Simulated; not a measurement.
# AlGa3N4: what the fields show

Input file:

```
crystal:
  lattice:
    - [4.4653444522, 0.0, 0.0]
    - [0.0, 4.4653444522, 0.0]
    - [0.0, 0.0, 4.4653444522]
  atoms:
    - { symbol: Al, position: [0.0, 0.0, 0.0] }
    - { symbol: Ga, position: [0.4920822818, 0.5, 0.0] }
    - { symbol: Ga, position: [0.5079177182, 0.0, 0.5079177182] }
    - { symbol: Ga, position: [0.0, 0.5, 0.4920822818] }
    - { symbol: "N", position: [0.7530142745, 0.7553510553, 0.2423121639] }
    - { symbol: "N", position: [0.7576878361, 0.2493225062, 0.7576878361] }
    - { symbol: "N", position: [0.2423121639, 0.7553510553, 0.7530142745] }
    - { symbol: "N", position: [0.2469857255, 0.2399753832, 0.2469857255] }
basis:
  ecutwfc: 500
kpoints:
  mp_grid: { grid: [6, 6, 6] }
hamiltonian:
  xc: r2scan
scf:
  occupations: { method: gaussian, width: 0.05 }
output:
  forces: true
  stress: true
  eigenvalues: true
  write_density: true
  write_potential: true
  elf: true
  volumetric_format: npy
```

Launched as:

```sh
dft run input.yaml --threads 2 --pin off --max-ram 5120MiB --backend cpu --events-out ev --progress --plain --runs-dir out
```

Below, planes, directions and counts refer to the conventional cell (a = 6.31 Å, b = 6.31 Å, c = 4.47 Å, α = 90.00°, β = 90.00°, γ = 90.00°).

Space group Cm; a cell that goes back to a database of computed crystals (as listed there, or changed since), not necessarily the ambient phase; not relaxed (largest force 0.5 eV/Å).

All numbers below come from DFT r2SCAN, scalar-relativistic, plane waves, PAW.

In a PAW calculation such maps are meaningful between the atoms, not at the nuclei.

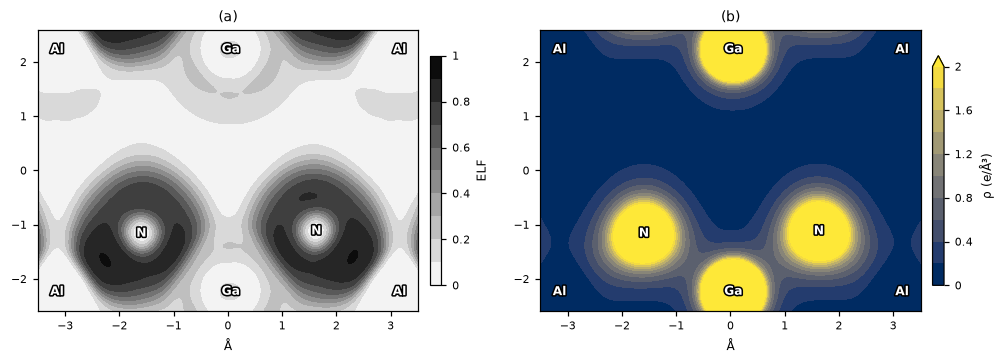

Figure 1. (a) ELF; (b) valence charge density (pseudo) on the (010) plane of the conventional cell.

Read the bonding off the picture.

Answer. The section cuts through Al, Ga and N sites.
Al–N (1.89 Å): ρ is about 0.7 e/Å³ halfway; the ELF peaks at about 0.90 between the atoms, as expected for a polar covalent bond.
Ga–N (1.93 Å): the density is about 0.77 e/Å³ at the midpoint; the ELF peaks at about 0.85 in the valence shell of N, 0.7 Å from its nucleus, and is about 0.50 at the midpoint.
The density dies away to nearly zero in the voids.

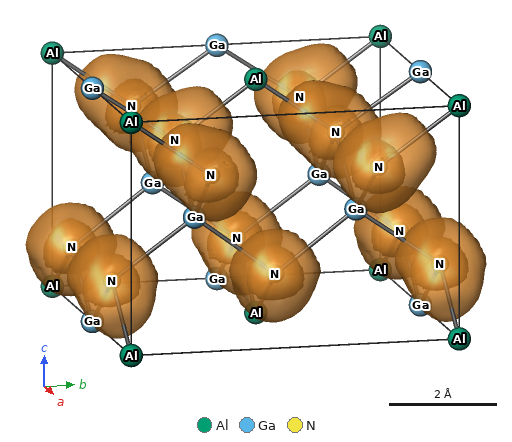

Figure 2. Isosurface of the ELF at 0.75 (orange), seen slightly off an axis. Core shells and regions of very low density are left out. Sticks mark near contacts.

Describe the localisation domains.

Answer. At this value the surface marks out eight regions on N in which the atom's valence shell and bonds are merged, counted in one cell of 16 atoms. Regions shared between cells count once.

Metal or insulator at this level of theory?

Answer. It is gapped, with a Kohn–Sham gap of 2.8 eV at the computed k-points, an upper bound to the gap of this method.

Cost: a run of the r2SCAN single point behind this (8 atoms in its input) took 18 s (wall time) on 2 threads of Intel Xeon Platinum 8375C (Ice Lake), with a peak memory of 0.62 GiB. The host was shared, and the program was a development build.
